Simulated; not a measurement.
## Single-point calculation, with input and output: Cd$_{23}$SbTe$_{24}$ (part 1 of 2)

System: Cd$_{23}$SbTe$_{24}$ (defect cell, 48 atoms in the cell).
Method: DFT PBE, scalar-relativistic, plane waves, PAW, spin-polarised.

The structure derives from a Materials Project entry.

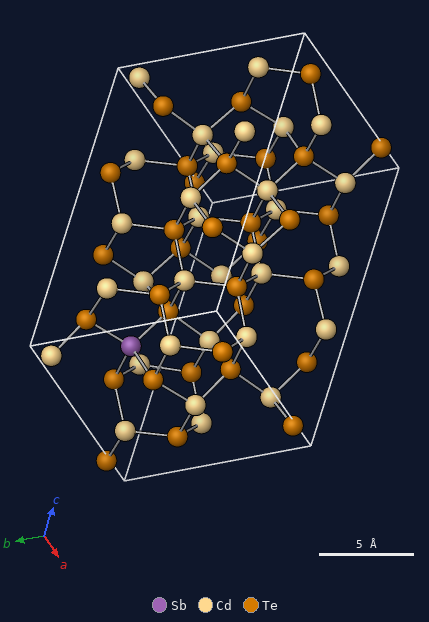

**Figure 1.** The input geometry (ball-and-stick view of the cell of the calculation, seen at an oblique angle). An atom can appear more than once, as a periodic image. Near neighbours in the periodic cell (some may lie outside the picture): Sb has 4 Te at 2.96 to 3.01 Å; Cd has 4 Te at 2.83 to 2.93 Å; Te has 4 Cd at 2.83 to 2.89 Å; Te has 3 Cd at 2.89 to 2.93 Å and 1 Sb at 2.96 to 3.01 Å.

Summary

- outcome: converged
- electrons treated: 859
- free energy: −363875.8639 eV
- Fermi energy: 7.382 eV
- gap on the k-point mesh: none (metallic)
- net moment of the cell: 0.00 μB
- integrated absolute moment: 0.00 μB
- largest force (length of the vector): 0.043 eV/Å
- hardware: 8 threads of Arm Neoverse V1, 24 GiB of memory available, shared host
- wall time: 1.8 min (CPU time 14 min)
- peak memory: 4.4 GiB

The program warns: starting moments were lost or changed. The k-point mesh may be coarse for a cell of this size, so the results may not be converged.

Input
```yaml
crystal:
  lattice:
    - [0.0, 8.0723, 7.636903]
    - [0.0, -8.0723, 7.636903]
    - [14.163246, 0.0, -7.636903]
  atoms:
    - { symbol: Sb, position: [0.4097545473, 0.7447506601, 0.1663510292], spin: 0.2 }
    - { symbol: Cd, position: [0.9174824934, 0.2520910047, 0.1664057837] }
    - { symbol: Cd, position: [0.757399687, 0.5786715533, 0.3328987443] }
    - { symbol: Cd, position: [0.2507749552, 0.0945503406, 0.3410121935] }
    - { symbol: Cd, position: [0.0809052959, 0.4145684939, 0.4988602058] }
    - { symbol: Cd, position: [0.5844640602, 0.9277165134, 0.5071785843] }
    - { symbol: Cd, position: [0.4158424734, 0.2526922011, 0.6672705847] }
    - { symbol: Cd, position: [0.9150331915, 0.751829925, 0.6657798006] }
    - { symbol: Cd, position: [0.748545672, 0.0823903638, 0.8341265592] }
    - { symbol: Cd, position: [0.2434864682, 0.587308215, 0.825427644] }
    - { symbol: Cd, position: [0.0759379423, 0.9206190069, -0.008046559] }
    - { symbol: Cd, position: [0.5912902617, 0.4127672398, 0.0004116568] }
    - { symbol: Cd, position: [0.4921408503, 0.166256946, 0.1666013519] }
    - { symbol: Cd, position: [0.0022272091, 0.6665647394, 0.1666679708] }
    - { symbol: Cd, position: [0.8355743268, 0.9953177773, 0.3384201793] }
    - { symbol: Cd, position: [0.3335152368, 0.4994698392, 0.3346390062] }
    - { symbol: Cd, position: [0.1679439658, 0.8295001677, 0.501230432] }
    - { symbol: Cd, position: [0.6692332112, 0.3350788241, 0.5019565284] }
    - { symbol: Cd, position: [0.500888442, 0.6642994085, 0.6652708083] }
    - { symbol: Cd, position: [0.0021119654, 0.1654148498, 0.6679675757] }
    - { symbol: Cd, position: [0.8334750343, 0.4949984571, 0.8318368073] }
    - { symbol: Cd, position: [0.3339897883, 0.9998203859, 0.8311858644] }
    - { symbol: Cd, position: [0.1655051828, 0.3315138894, -0.0012590589] }
    - { symbol: Cd, position: [0.6637184032, 0.8232321446, -0.0052619008] }
    - { symbol: Te, position: [0.6844762659, 0.3498184914, 0.166499168] }
    - { symbol: Te, position: [0.1801148668, 0.8686667606, 0.1662257611], spin: 0.2 }
    - { symbol: Te, position: [0.0142084601, 0.1851095633, 0.3311330364] }
    - { symbol: Te, position: [0.5319855989, 0.6910638462, 0.3442897195], spin: 0.2 }
    - { symbol: Te, position: [0.3514092093, 0.0218778569, 0.5012711879] }
    - { symbol: Te, position: [0.8548800641, 0.5223635204, 0.5006692199] }
    - { symbol: Te, position: [0.6871725225, 0.8557927578, 0.6676526856] }
    - { symbol: Te, position: [0.1860947039, 0.3545278255, 0.6656843736] }
    - { symbol: Te, position: [0.0166786408, 0.6876468215, 0.8319515065] }
    - { symbol: Te, position: [0.5207807279, 0.1887156661, 0.8325472687] }
    - { symbol: Te, position: [0.3539165459, 0.5140179496, -0.0109477011], spin: 0.2 }
    - { symbol: Te, position: [0.8490712344, 0.0201992592, 0.0017599281] }
    - { symbol: Te, position: [0.1089308333, 0.4393522611, 0.1667325332] }
    - { symbol: Te, position: [0.6062712392, 0.9358611461, 0.1665221494], spin: 0.2 }
    - { symbol: Te, position: [0.4400003149, 0.2726346542, 0.3355856587] }
    - { symbol: Te, position: [0.9413412011, 0.7678767044, 0.33280692] }
    - { symbol: Te, position: [0.7728759154, 0.1063428792, 0.5019838125] }
    - { symbol: Te, position: [0.271751125, 0.6009988722, 0.4996270591] }
    - { symbol: Te, position: [0.1050767025, 0.9364110023, 0.6662892222] }
    - { symbol: Te, position: [0.6053362694, 0.4368967473, 0.6668850665] }
    - { symbol: Te, position: [0.4375780265, 0.7711117858, 0.831091206] }
    - { symbol: Te, position: [0.9387976404, 0.2681994975, 0.8335112625] }
    - { symbol: Te, position: [0.7754411603, 0.6017039929, 0.0003040966] }
    - { symbol: Te, position: [0.271234287, 0.103844736, -0.0024384458] }
magnetization:
  spin_polarized: true
basis:
  ecutwfc: 420
  fft_grid_basis: typed
kpoints:
  mp_grid: { grid: [1, 1, 1] }
hamiltonian:
  xc: pbe
  pseudopotentials: { kind: paw }
scf:
  occupations: { method: gaussian, width: 0.05 }
output:
  forces: true
  stress: false
  eigenvalues: true
  bader: true
  write_density: true
  volumetric_format: npy
  populations: true
```

Command:
```bash
dft run input.yaml --threads 8 --pin off --max-ram 16384MiB --backend cpu --events-out ev --progress --plain --runs-dir out
```

The program's output
```
Engine: dft, aarch64-unknown-linux-gnu
Pseudopotentials: kind: paw
Pseudopotential: Sb, paw, valence charge 15, recommended cutoff 420 eV (normal), Sb.paw
Pseudopotential: Cd, paw, valence charge 20, recommended cutoff 420 eV (normal), Cd.paw
Pseudopotential: Te, paw, valence charge 16, recommended cutoff 420 eV (normal), Te.paw
Functional definition: PBE
  parameter kappa = 0.804
  parameter beta = 0.06672455060314922
  exchange = pbe_x(kappa = kappa, mu = beta*pi^2/3)
  correlation = pbe_c(beta = beta)
Crystal: 48 atoms, lattice volume = 1746.254 Å³
Basis set: ecut = 420 eV, 34125 PW (Γ), exchange–correlation on 150×150×216 points (8 copies of the dense FFT grid, shifted against one another)
Bands: 516, of which v1, the nominal top of the filled ones, is band 430 counted from 1 (429 counted from 0)
Symmetry: 1 space group operations
Space group: P1 (ITA 1), of the structure as read, at distance tolerance 1.2e-4 Å
Magnetic group: BNS 1.1 (UNI 1), of the structure as read, at distance tolerance 1.2e-4 Å
k-points: 1
Non-local potential: Sb, projectors of the file, l = 0: 2, l = 1: 2, l = 2: 2, l = 3: 2
Non-local potential: Cd, projectors of the file, l = 0: 3, l = 1: 2, l = 2: 2, l = 3: 1
Non-local potential: Te, projectors of the file, l = 0: 2, l = 1: 2, l = 2: 2, l = 3: 2
PAW form: soft (Blöchl's): semilocal exchange-correlation on the pseudo side does not see the compensation charge
PAW one-centre angular grid: Sb, 590 points (default); XC on 64 Gauss nodes
PAW one-centre angular grid: Cd, 590 points (default); XC on 64 Gauss nodes
PAW one-centre angular grid: Te, 590 points (default); XC on 64 Gauss nodes
Initial density: superposition of atomic densities (chi_scale 0.1, normalization cell)
Starting moments: Σ|m| = 1 μB on 5 of 48 sites
Initial wavefunctions: pseudopotential atomic-orbital guess
Functional: x = pbe(κ = 0.804, μ = 0.2195149727645171), c = pbe(β = 0.06672455060314922)
iter 1 solved again at ethr=2.12e-3 eV; its pass at ethr=3.10e-3 eV (dr2=1.82e1 eV) is discarded
SCF iter   1: F=—  HF=-363881.349696 eV  |F-HF|=—  |Δ(HF+E_count)|=         —  Δρ=1.16e-2 (↑1.15e-2 ↓1.16e-2)  dr2=1.84e1  dr2_m=1.36e-1  M=0.100 μB ∫|m|=0.130 μB  β_m=0.30  ethr=2.12e-3  ⟨swp⟩=4.0  Hψ=5071  notcnv=0
preconditioner: auto → none  [metal: Δε(μ)=0.009 eV  Ē_g=10.376 eV  σ=0.050 eV  W_gap=0.10  n_scr=424 (ndim 8)  ℏωp=18.3 eV  f_vac=0.173  D(μ)=22.39/eV (n_scr^D=102)  sad-step TF]
SCF iter   2: F=—  HF=-363878.917503 eV  |F-HF|=—  |Δ(HF+E_count)|=    2.43e0  Δρ=8.79e-3 (↑8.73e-3 ↓8.79e-3)  dr2=1.08e1  dr2_m=6.74e-2  M=0.084 μB ∫|m|=0.109 μB  β_m=0.30  ethr=2.12e-3  ⟨swp⟩=2.0  Hψ=1156  notcnv=0
SCF iter   3: F=—  HF=-363875.815782 eV  |F-HF|=—  |Δ(HF+E_count)|=    3.10e0  Δρ=3.51e-3 (↑3.40e-3 ↓3.51e-3)  dr2=4.54e-1  dr2_m=3.34e-2  M=0.071 μB ∫|m|=0.092 μB  β_m=0.30  ethr=1.25e-3  ⟨swp⟩=3.0  Hψ=1576  notcnv=0  defer=164
SCF iter   4: F=—  HF=-363875.836894 eV  |F-HF|=—  |Δ(HF+E_count)|=   2.11e-2  Δρ=1.57e-3 (↑1.57e-3 ↓1.53e-3)  dr2=2.58e-1  dr2_m=1.66e-2  M=0.063 μB ∫|m|=0.081 μB  β_m=0.30  ethr=5.29e-5  ⟨swp⟩=3.0  Hψ=2010  notcnv=0  defer=164
SCF iter   5: F=—  HF=-363875.838142 eV  |F-HF|=—  |Δ(HF+E_count)|=   1.25e-3  Δρ=9.82e-4 (↑9.34e-4 ↓9.82e-4)  dr2=2.15e-2  dr2_m=8.28e-3  M=0.051 μB ∫|m|=0.065 μB  β_m=0.30  ethr=3.01e-5  ⟨swp⟩=2.0  Hψ=1022  notcnv=0  defer=164
SCF iter   6: F=—  HF=-363875.850316 eV  |F-HF|=—  |Δ(HF+E_count)|=   1.22e-2  Δρ=6.71e-4 (↑6.31e-4 ↓6.71e-4)  dr2=6.47e-3  dr2_m=4.12e-3  M=0.043 μB ∫|m|=0.055 μB  β_m=0.30  ethr=2.50e-6  ⟨swp⟩=2.0  Hψ=1244  notcnv=0  defer=164
SCF iter   7: F=—  HF=-363875.861313 eV  |F-HF|=—  |Δ(HF+E_count)|=   1.10e-2  Δρ=3.92e-4 (↑3.78e-4 ↓3.92e-4)  dr2=1.48e-3  dr2_m=2.06e-3  M=0.036 μB ∫|m|=0.046 μB  β_m=0.30  ethr=7.54e-7  ⟨swp⟩=2.0  Hψ=1294  notcnv=0  defer=164
Mixer restart at iter 7: flushing history
spin-set hold released at iteration 7 (site moments contracting): the magnetisation degrees of freedom join the quasi-Newton model from the next iteration; the mixer history was flushed
SCF iter   8: F=—  HF=-363875.861884 eV  |F-HF|=—  |Δ(HF+E_count)|=   5.71e-4  Δρ=2.81e-4 (↑2.60e-4 ↓2.81e-4)  dr2=6.07e-4  dr2_m=1.03e-3  M=0.030 μB ∫|m|=0.039 μB  β_m=0.45  ethr=1.72e-7  ⟨swp⟩=2.0  Hψ=1274  notcnv=0  defer=164
SCF iter   9: F=—  HF=-363875.862532 eV  |F-HF|=—  |Δ(HF+E_count)|=   6.49e-4  Δρ=1.47e-4 (↑1.47e-4 ↓1.45e-4)  dr2=1.09e-3  dr2_m=2.88e-4  M=0.023 μB ∫|m|=0.030 μB  β_m=0.49  ethr=7.07e-8  ⟨swp⟩=2.0  Hψ=1544  notcnv=0  defer=164
SCF iter  10: F=—  HF=-363875.862697 eV  |F-HF|=—  |Δ(HF+E_count)|=   1.65e-4  Δρ=2.03e-5 (↑2.03e-5 ↓1.68e-5)  dr2=1.61e-4  dr2_m=1.91e-6  M=0.013 μB ∫|m|=0.017 μB  β_m=0.39  ethr=7.07e-8  ⟨swp⟩=2.0  Hψ=1541  notcnv=0  defer=164
SCF iter  11: F=—  HF=-363875.862617 eV  |F-HF|=—  |Δ(HF+E_count)|=   8.00e-5  Δρ=1.19e-5 (↑1.19e-5 ↓1.18e-5)  dr2=1.08e-5  dr2_m=1.25e-6  M=0.012 μB ∫|m|=0.016 μB  β_m=0.45  ethr=1.87e-8  ⟨swp⟩=2.0  Hψ=1014  notcnv=0  defer=164
SCF iter  12: F=—  HF=-363875.863868 eV  |F-HF|=—  |Δ(HF+E_count)|=   1.25e-3  Δρ=6.69e-6 (↑6.69e-6 ↓6.27e-6)  dr2=7.28e-6  dr2_m=4.66e-7  M=0.008 μB ∫|m|=0.011 μB  β_m=0.36  ethr=1.26e-9  ⟨swp⟩=2.0  Hψ=1640  notcnv=0  defer=164
SCF iter  13: F=—  HF=-363875.863868 eV  |F-HF|=—  |Δ(HF+E_count)|=   1.63e-7  Δρ=4.69e-6 (↑4.69e-6 ↓4.38e-6)  dr2=1.45e-7  dr2_m=3.14e-7  M=0.007 μB ∫|m|=0.009 μB  β_m=0.49  ethr=8.48e-10  ⟨swp⟩=2.0  Hψ=1014  notcnv=0  defer=164
SCF iter  14: F=—  HF=-363875.863869 eV  |F-HF|=—  |Δ(HF+E_count)|=   1.05e-6  Δρ=3.04e-6 (↑3.04e-6 ↓2.81e-6)  dr2=6.75e-8  dr2_m=1.32e-7  M=0.005 μB ∫|m|=0.007 μB  β_m=0.63  ethr=1.16e-11  ⟨swp⟩=14.0  Hψ=6139  notcnv=0
SCF iter  15: F=—  HF=-363875.863869 eV  |F-HF|=—  |Δ(HF+E_count)|=   5.85e-7  Δρ=1.79e-6 (↑1.45e-6 ↓1.79e-6)  dr2=2.26e-7  dr2_m=3.39e-8  M=0.003 μB ∫|m|=0.004 μB  β_m=0.53  ethr=7.86e-12  ⟨swp⟩=4.0  Hψ=3001  notcnv=0
SCF iter  16: F=—  HF=-363875.863869 eV  |F-HF|=—  |Δ(HF+E_count)|=   9.77e-8  Δρ=7.92e-7 (↑7.92e-7 ↓7.80e-7)  dr2=1.95e-8  dr2_m=8.77e-9  M=0.001 μB ∫|m|=0.002 μB  β_m=0.53  ethr=7.86e-12  ⟨swp⟩=2.5  Hψ=3364  notcnv=0
SCF iter  17: F=—  HF=-363875.863869 eV  |F-HF|=—  |Δ(HF+E_count)|=   3.70e-8  Δρ=4.86e-7 (↑4.52e-7 ↓4.86e-7)  dr2=1.22e-8  dr2_m=3.00e-9  M=0.001 μB ∫|m|=0.001 μB  β_m=0.53  ethr=2.27e-12  ⟨swp⟩=3.0  Hψ=2326  notcnv=0
SCF iter  18: F=—  HF=-363875.863869 eV  |F-HF|=—  |Δ(HF+E_count)|=   1.56e-8  Δρ=2.84e-7 (↑2.69e-7 ↓2.84e-7)  dr2=1.11e-8  dr2_m=9.14e-10  M=0.000 μB ∫|m|=0.001 μB  β_m=0.44  ethr=1.42e-12  ⟨swp⟩=3.0  Hψ=2300  notcnv=0
SCF iter  19: F=-363875.863869 eV  HF=-363875.863869 eV  |F-HF|=8.15e-10  |Δ(HF+E_count)|=   3.38e-9  Δρ=1.40e-7 (↑1.37e-7 ↓1.40e-7)  dr2=1.76e-9  dr2_m=2.38e-10  M=0.000 μB ∫|m|=0.000 μB  ethr=1.29e-12  ⟨swp⟩=3.0  Hψ=2042  notcnv=0
SCF 1 converged in 19 iterations: F = -363875.863869 eV  dr2 = 1.76e-9
  greatest PAW one-centre occupation: 1.000 electrons in one spin orbital (limit 2), on the Cd atom at site 5 (counted from 0), in its partial waves of l = 0
```

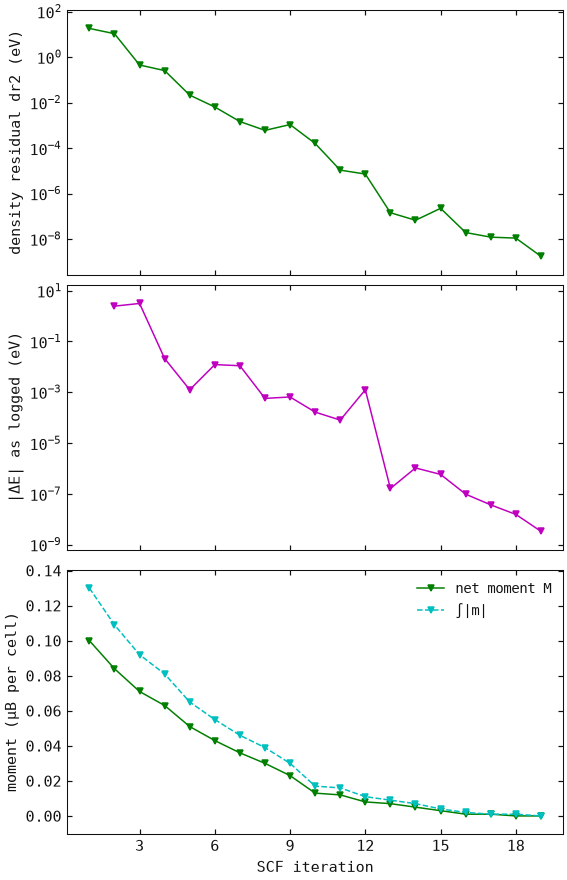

**Figure 2.** Convergence of the self-consistent field: density residual dr2, size of the energy change and magnetic moment against the SCF iteration. The residual comes down, with one marked jump up, by a factor of about 3, at step 15. The net moment goes from 0.1 to 0.0 μB per cell, and ∫|m| falls to zero.

```
WARN: the starting moments were not kept: the SCF closed with an absolute magnetisation of 2.6e-4 μB, where they sum to 1 μB in size (5 sites). That is at most 0.1 of that sum. Measured as dr2_m measures the in/out step, that magnetisation stands 2.5e-10 eV from none, at or under the dr2_threshold of 1.0e-7 eV: it is no larger than a step whose dr2_m would equal this threshold. The system may hold no moment; this SCF shows only that its start led to no more than that. To try another start: raise the starting moments (crystal.atoms[].spin, magnetization.per_species, magnetization.initial_magnetization, or on a non-collinear deck that types none of these the spinor_matrix: blocks that start its atoms; where the total moment is fixed, keep their sum and leave initial_magnetization as it is; typed ones take the place of any that the run laid by itself, positive ones on a crystal's lanthanoids without a Hubbard term where scf.initial_density.shell_occupations: [] is typed) or, if the notice of its spin-set hold's release reads "site moments contracting" or "site moments show no strong build", lengthen the hold (scf.mixing.spin_hold: { on: { confirm: 4 } }). Each may lead to a state that holds a moment. A second SCF, from the converged charge density, with the starting moments and any scf.initial_density.shell_occupations laid on it anew, would have followed, and was not run: the deck does not ask for one (magnetization.retry_lost_moments is false, the default). To let it run, set magnetization.retry_lost_moments: true and run the deck again, where that key's refused combinations let it; where memory then withholds it, that run's warning says so.
SCF converged after 19 iterations
Magnetization: 0.0002 μB (429.5001 up, 429.4999 down)
Absolute magnetization: 0.0003 μB (∫|ρ↑−ρ↓|, with the PAW one-centre terms)
Spin contamination: 0.0000 ħ² per cell (⟨S²⟩ above its minimum at these occupations)
```
